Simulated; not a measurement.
## Run report: TaN, geometry relaxation (part 1 of 2)

TaN (8 atoms in the cell), computed with DFT PBE, scalar-relativistic, plane waves, PAW, no spin polarisation.

The structure derives from an entry of the Crystallography Open Database. It belongs to a series of runs on one base structure; here: film's bulk on the substrate's plane, third vector and atoms relaxed.

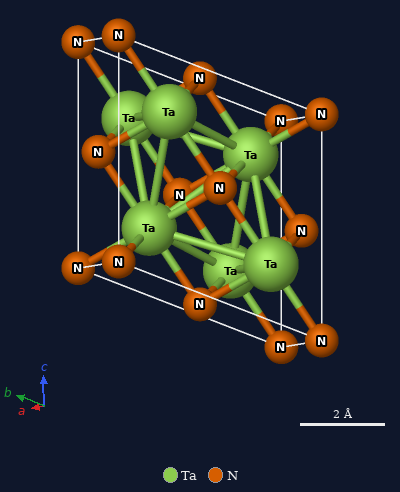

*The structure as given in the input (ball-and-stick view of the reduced cell, seen at an oblique angle). An atom can appear more than once, as a periodic image.*

Near neighbours in the periodic cell (some may lie outside the picture): Ta has 6 N at 2.21 Å and 12 Ta at 3.12 Å; N has 6 Ta at 2.21 Å.

Results in brief

| quantity | value |
| --- | --- |
| outcome | converged |
| space group (tolerance 0.01 Å) | Fm-3m (225) |
| electrons treated | 72 |
| free energy | −41271.6805 eV |
| Fermi energy | 21.399 eV |
| gap on the k-point mesh | none (metallic) |
| pressure | 0.49 GPa |
| final volume | 86.05 Å³ |
| largest force (length of the vector) at the end | under 0.001 eV/Å |
| final cell | a = 6.243 Å, b = 6.243 Å, c = 3.119 Å, α = 60.06°, β = 119.94°, γ = 120.00° |
| hardware | 8 threads of Intel Xeon (Granite Rapids), 32 GiB of memory available, shared host |
| wall time | 8.9 s (CPU time 65 s) |
| peak memory | 0.85 GiB |

Remarks

Spin–orbit coupling is left out, which matters for Ta.

Input
```yaml
crystal:
  lattice:
    - [6.2432735681, 0.0, 0.0]
    - [-3.121636784, 5.4068335127, 0.0]
    - [-1.560818392, 0.9011389188, 2.5521201403]
  atoms:
    - { symbol: Ta, position: [0.25, 0.25, 0.5] }
    - { symbol: Ta, position: [0.75, 0.25, 0.5] }
    - { symbol: Ta, position: [0.25, 0.75, 0.5] }
    - { symbol: Ta, position: [0.75, 0.75, 0.5] }
    - { symbol: "N", position: [0.0, 0.5, 0.0] }
    - { symbol: "N", position: [0.5, 0.5, 0.0] }
    - { symbol: "N", position: [0.0, 0.0, 0.0] }
    - { symbol: "N", position: [0.5, 0.0, 0.0] }
basis:
  ecutwfc: 420
kpoints:
  mp_grid: { grid: [6, 6, 13] }
hamiltonian:
  xc: pbe
scf:
  occupations: { method: gaussian, width: 0.1 }
output:
  forces: true
  stress: true
  eigenvalues: true
  write_density: true
  write_potential: true
  elf: true
  volumetric_format: npy
relax:
  adjacent_minimum: "off"
  f_tol: 0.01
  max_steps: 50
  cell: { fix: [a, b, gamma], stress_tol: 0.1 }
```

Launched with:
```bash
dft run input.yaml --threads 8 --pin off --max-ram 20480MiB --backend cpu --events-out ev --progress --plain --runs-dir out
```

Log
```
Engine: dft, x86_64-unknown-linux-gnu
Pseudopotentials: kind: paw
Pseudopotential: Ta, paw, valence charge 13, recommended cutoff 420 eV (normal), Ta.paw
Pseudopotential: N, paw, valence charge 5, recommended cutoff 420 eV (normal), N.paw
Functional definition: PBE
  parameter kappa = 0.804
  parameter beta = 0.06672455060314922
  exchange = pbe_x(kappa = kappa, mu = beta*pi^2/3)
  correlation = pbe_c(beta = beta)
Crystal: 8 atoms, lattice volume = 86.150 Å³
Basis set: ecut = 420 eV, 1675 PW (Γ), exchange–correlation on 90×90×48 points (8 copies of the dense FFT grid, shifted against one another)
Bands: 44, of which v1, the nominal top of the filled ones, is band 36 counted from 1 (35 counted from 0)
Symmetry: 16 space group operations
Space group: R-3m (ITA 166), of the structure as read, at distance tolerance 4.4e-5 Å
k-points: 139 of 468
Non-local potential: Ta, projectors of the file, l = 0: 3, l = 1: 2, l = 2: 2, l = 3: 1
Non-local potential: N, projectors of the file, l = 0: 2, l = 1: 2, l = 2: 1
PAW form: soft (Blöchl's): semilocal exchange-correlation on the pseudo side does not see the compensation charge
PAW one-centre angular grid: Ta, 590 points (default); XC on 64 Gauss nodes
PAW one-centre angular grid: N, 110 points (default); XC on 64 Gauss nodes
Initial density: superposition of atomic densities (neutral atoms: chi_scale 0, normalization atom), corrected by the library's trained network
Initial wavefunctions: pseudopotential atomic-orbital guess
Functional: x = pbe(κ = 0.804, μ = 0.2195149727645171), c = pbe(β = 0.06672455060314922)
SCF iter   1: F=—  HF=-41271.680051 eV  |F-HF|=—  |Δ(HF+E_count)|=         —  Δρ=1.84e-3  dr2=1.42e-3  ethr=1.77e-3  ⟨swp⟩=5.4  Hψ=23258  notcnv=0
preconditioner: auto → Kerker (q_TF=auto, 2.648 Å⁻¹)  [metal: Δε(μ)=0.003 eV  Ē_g=9.551 eV  σ=0.100 eV  W_gap=0.02  n_scr=30 (ndim 8)  ℏωp=25.3 eV  f_vac=0.000  D(μ)=3.35/eV (n_scr^D=30)]
SCF iter   2: F=—  HF=-41271.679577 eV  |F-HF|=—  |Δ(HF+E_count)|=   4.73e-4  Δρ=1.01e-3  dr2=2.63e-4  ethr=1.98e-6  ⟨swp⟩=2.0  Hψ=12255  notcnv=0
SCF iter   3: F=—  HF=-41271.680009 eV  |F-HF|=—  |Δ(HF+E_count)|=   4.32e-4  Δρ=4.24e-4  dr2=6.74e-5  ethr=3.66e-7  ⟨swp⟩=2.0  Hψ=8629  notcnv=0
SCF iter   4: F=—  HF=-41271.680058 eV  |F-HF|=—  |Δ(HF+E_count)|=   4.88e-5  Δρ=5.69e-5  dr2=2.15e-6  ethr=9.36e-8  ⟨swp⟩=2.0  Hψ=8196  notcnv=0
iter 5 did not close the SCF: its close was put off for the readings that it lacked (scf_convergence_deferred on its scf_iter line)
SCF iter   5: F=-41271.680059 eV  HF=-41271.680059 eV  |F-HF|=5.01e-9  |Δ(HF+E_count)|=   5.79e-7  Δρ=9.50e-6  dr2=4.45e-8  ethr=2.99e-9  ⟨swp⟩=2.0  Hψ=8541  notcnv=0
SCF iter   6: F=-41271.680059 eV  HF=-41271.680059 eV  |F-HF|=7.28e-10  |Δ(HF+E_count)|=   2.14e-8  Δρ=2.13e-6  dr2=2.22e-9  ethr=6.18e-11  ⟨swp⟩=10.0  Hψ=38696  notcnv=0
SCF 1 converged in 6 iterations: F = -41271.680059 eV  dr2 = 2.22e-9
  greatest PAW one-centre occupation: 0.999 electrons in one spin orbital (limit 2), on the Ta atom at site 3 (counted from 0), in its partial waves of l = 0
relax step   1: F+E_penalty+E_count = -41271.68005879 eV  Δ(F+E_penalty+E_count) = +0.000e0 eV  max|allowed force component| = 1.019e-28 eV/Å  Δτ_max = 0.0000 Å  P = +0.101 GPa  Ω = 86.150 Å³  fix = [a, b, gamma]  reactions: a +0.401, b +0.401 GPa; gamma -0.394 GPa/rad  (6 SCF iters, dr2 threshold 1.00e-7 eV, accepted)
Crystal: 8 atoms, lattice volume = 86.010 Å³
Initial density: handed on by an earlier stage of this run
Initial wavefunctions: those handed on with the density
iter 1 solved again at ethr=1.79e-7 eV; its pass at ethr=3.10e-3 eV (dr2=1.29e-4 eV) is discarded
SCF iter   1: F=—  HF=-41271.680878 eV  |F-HF|=—  |Δ(HF+E_count)|=         —  Δρ=4.75e-4  dr2=1.62e-4  ethr=1.79e-7  ⟨swp⟩=3.1  Hψ=28706  notcnv=0
preconditioner: auto → Kerker (q_TF=auto, 2.649 Å⁻¹)  [metal: Δε(μ)=0.012 eV  Ē_g=9.569 eV  σ=0.100 eV  W_gap=0.07  n_scr=30 (ndim 8)  ℏωp=25.3 eV  f_vac=0.000  D(μ)=3.30/eV (n_scr^D=30)]
SCF iter   2: F=—  HF=-41271.680839 eV  |F-HF|=—  |Δ(HF+E_count)|=   3.96e-5  Δρ=2.33e-4  dr2=4.03e-5  ethr=1.79e-7  ⟨swp⟩=2.0  Hψ=8436  notcnv=0
SCF iter   3: F=—  HF=-41271.680825 eV  |F-HF|=—  |Δ(HF+E_count)|=   1.41e-5  Δρ=7.57e-5  dr2=5.51e-6  ethr=5.59e-8  ⟨swp⟩=2.6  Hψ=9163  notcnv=0
SCF iter   4: F=-41271.680823 eV  HF=-41271.680823 eV  |F-HF|=8.29e-9  |Δ(HF+E_count)|=   1.85e-6  Δρ=1.84e-5  dr2=1.41e-7  ethr=1.11e-9  ⟨swp⟩=8.7  Hψ=44114  notcnv=0
SCF 2 converged in 4 iterations: F = -41271.680823 eV  dr2 = 1.41e-7
relax step   2: F+E_penalty+E_count = -41271.68082271 eV  Δ(F+E_penalty+E_count) = -7.639e-4 eV  max|allowed force component| = 5.088e-29 eV/Å  Δτ_max = 0.0000 Å  P = +0.648 GPa  Ω = 86.010 Å³  energy of the carried Pulay correction = +4.357e-4 eV  fix = [a, b, gamma]  reactions: a +0.875, b +0.875 GPa; gamma -0.912 GPa/rad  (4 SCF iters, dr2 threshold 8.00e-7 eV, accepted)
Crystal: 8 atoms, lattice volume = 86.049 Å³
iter 1 solved again at ethr=8.58e-9 eV; its pass at ethr=3.10e-3 eV (dr2=6.18e-6 eV) is discarded
SCF iter   1: F=—  HF=-41271.680729 eV  |F-HF|=—  |Δ(HF+E_count)|=         —  Δρ=9.50e-5  dr2=6.97e-6  ethr=8.58e-9  ⟨swp⟩=3.1  Hψ=28863  notcnv=0
preconditioner: auto → Kerker (q_TF=auto, 2.648 Å⁻¹)  [metal: Δε(μ)=0.011 eV  Ē_g=9.564 eV  σ=0.100 eV  W_gap=0.06  n_scr=30 (ndim 8)  ℏωp=25.3 eV  f_vac=0.000  D(μ)=3.32/eV (n_scr^D=30)]
SCF iter   2: F=—  HF=-41271.680728 eV  |F-HF|=—  |Δ(HF+E_count)|=   7.79e-7  Δρ=3.68e-5  dr2=9.81e-7  ethr=8.58e-9  ⟨swp⟩=2.0  Hψ=8700  notcnv=0
SCF iter   3: F=—  HF=-41271.680728 eV  |F-HF|=—  |Δ(HF+E_count)|=   2.29e-7  Δρ=1.53e-5  dr2=1.99e-7  ethr=1.36e-9  ⟨swp⟩=2.1  Hψ=7286  notcnv=0
SCF iter   4: F=-41271.680728 eV  HF=-41271.680728 eV  |F-HF|=6.11e-10  |Δ(HF+E_count)|=   5.93e-8  Δρ=2.51e-6  dr2=3.70e-9  ethr=1.31e-10  ⟨swp⟩=8.5  Hψ=36776  notcnv=0
SCF 3 converged in 4 iterations: F = -41271.680728 eV  dr2 = 3.70e-9
relax step   3: F+E_penalty+E_count = -41271.68072793 eV  Δ(F+E_penalty+E_count) = +9.478e-5 eV  max|allowed force component| = 7.396e-29 eV/Å  Δτ_max = 0.0000 Å  P = +0.498 GPa  Ω = 86.049 Å³  energy of the carried Pulay correction = +3.164e-4 eV  fix = [a, b, gamma]  reactions: a +0.742, b +0.742 GPa; gamma -0.833 GPa/rad  (4 SCF iters, dr2 threshold 9.44e-8 eV, accepted)
Initial wavefunctions: pseudopotential atomic-orbital guess (no wavefunctions were taken with the density)
iter 1 solved again at ethr=2.88e-8 eV; its pass at ethr=3.10e-3 eV (dr2=2.08e-5 eV) is discarded
SCF iter   1: F=—  HF=-41271.680466 eV  |F-HF|=—  |Δ(HF+E_count)|=         —  Δρ=9.33e-6  dr2=1.25e-8  ethr=2.88e-8  ⟨swp⟩=3.8  Hψ=41581  notcnv=0
SCF iter   2: F=—  HF=-41271.680467 eV  |F-HF|=—  |Δ(HF+E_count)|=   8.09e-7  Δρ=5.04e-6  dr2=3.94e-9  ethr=1.73e-11  ⟨swp⟩=2.9  Hψ=11659  notcnv=0
iter 3 did not close the SCF: its close was put off for the readings that it lacked (scf_convergence_deferred on its scf_iter line)
SCF iter   3: F=-41271.680467 eV  HF=-41271.680467 eV  |F-HF|=5.09e-11  |Δ(HF+E_count)|=   7.38e-9  Δρ=5.66e-7  dr2=2.03e-10  ethr=5.47e-12  ⟨swp⟩=2.0  Hψ=8840  notcnv=0
iter 4 did not close the SCF: its close was put off for the readings that it lacked (scf_convergence_deferred on its scf_iter line)
SCF iter   4: F=-41271.680467 eV  HF=-41271.680467 eV  |F-HF|=0.00e0  |Δ(HF+E_count)|=    0.00e0  Δρ=1.58e-7  dr2=2.08e-11  ethr=1.00e-12  ⟨swp⟩=1.0  Hψ=6116  notcnv=0
iter 5 did not close the SCF: its close was put off for the readings that it lacked (scf_convergence_deferred on its scf_iter line)
SCF iter   5: F=-41271.680467 eV  HF=-41271.680467 eV  |F-HF|=7.28e-12  |Δ(HF+E_count)|=  7.28e-12  Δρ=5.48e-8  dr2=1.79e-12  ethr=1.00e-12  ⟨swp⟩=1.0  Hψ=6116  notcnv=0
iter 6 did not close the SCF: its close was put off for the readings that it lacked (scf_convergence_deferred on its scf_iter line)
SCF iter   6: F=-41271.680467 eV  HF=-41271.680467 eV  |F-HF|=1.46e-11  |Δ(HF+E_count)|=  7.28e-12  Δρ=2.11e-8  dr2=3.16e-13  ethr=1.00e-12  ⟨swp⟩=1.0  Hψ=6116  notcnv=0
SCF iter   7: F=-41271.680467 eV  HF=-41271.680467 eV  |F-HF|=1.46e-11  |Δ(HF+E_count)|=    0.00e0  Δρ=2.04e-9  dr2=2.64e-15  ethr=1.00e-12  ⟨swp⟩=4.0  Hψ=21418  notcnv=0
SCF 4 converged in 7 iterations: F = -41271.680467 eV  dr2 = 2.64e-15
relax step   4: F+E_penalty+E_count = -41271.68046709 eV  Δ(F+E_penalty+E_count) = +2.608e-4 eV  max|allowed force component| = 5.759e-29 eV/Å  Δτ_max = 0.0000 Å  P = +0.493 GPa  Ω = 86.049 Å³  fix = [a, b, gamma]  reactions: a +0.739, b +0.739 GPa; gamma -0.832 GPa/rad  stress off target by 1.53e-2 GPa on what of the cell is left free  SCF on the basis re-selected at this cell (its energy is not comparable with the rows above)  (7 SCF iters)
```

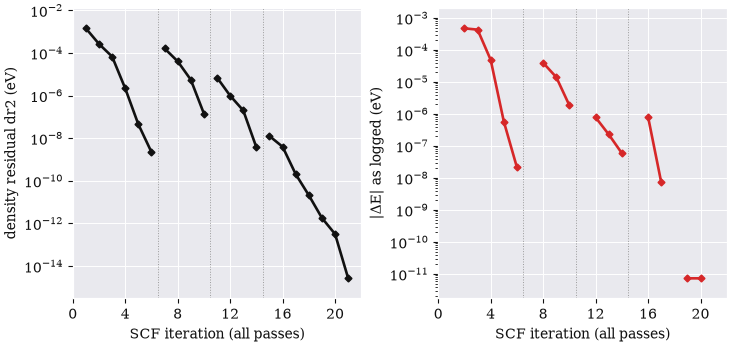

*Convergence of the self-consistent field: density residual dr2 and size of the energy change against the SCF iteration. The dotted lines part the SCF passes of the relaxation: geometry steps, rejected trials and re-solves on a re-selected basis.*

The passes take 6, 4, 4 and 7 iterations.

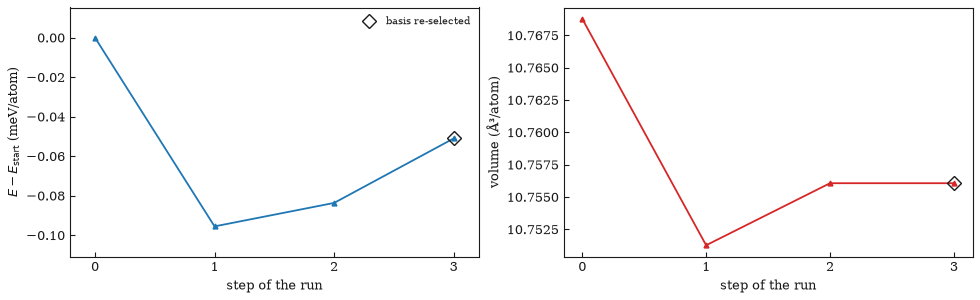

*Progress of the relaxation, step by step (the first geometry is step 0 here and step 1 in the log).*

No atom moves by more than 0.005 Å relative to the cell. Cell: a 3.124 → 3.119 Å (−0.2 %), b = c 5.408 → 5.410 Å (0.0 %). Volume −0.1 %. Among the contacts that change: Ta1–Ta1 3.124 → 3.119 Å. The space group, which depends on the tolerance, stays Fm-3m (No. 225). After 2 geometry steps the energy has fallen by 0.1 meV per atom. All forces vanish by symmetry, so only the cell relaxes. The pressure goes from 0.10 to 0.49 GPa. A last SCF at the same geometry on a re-selected plane-wave basis shifts the energy by +0.0 meV per atom. (Atoms are counted from 1 in the order of the input.)

```
basis re-selected at this cell: Δ(F+E_penalty+E_count) = +2.608e-4 eV, ΔP = -0.006 GPa vs the last step (what re-selecting the basis moved, of the pressure what is left beyond the Pulay correction that the steps carried, after the strain that the cell walked since its last selection, with what the two solves' SCF thresholds leave and, on support functions, any second-order correction that the steps lacked; it is no measure of the basis error at this ecutwfc). This SCF's stress stands 1.53e-2 GPa from its target on what of the cell is left free (relax.cell.stress_tol is 1.00e-1 GPa) and its largest allowed force component is 5.76e-29 eV/Å (relax.f_tol is 1.00e-2 eV/Å): within both
SCF converged after 7 iterations
Free energy (F): -41271.680467 eV
Harris-Foulkes:  -41271.680467 eV  (|F-HF|=1.46e-11)
Internal energy: -41271.663855 eV  (E = F + TS)
E sigma→0 (E₀):  -41271.672161 eV
Entropy (-TS):   -0.016612 eV (-2.077 meV/atom)
Fermi energy:    21.399351 eV
```
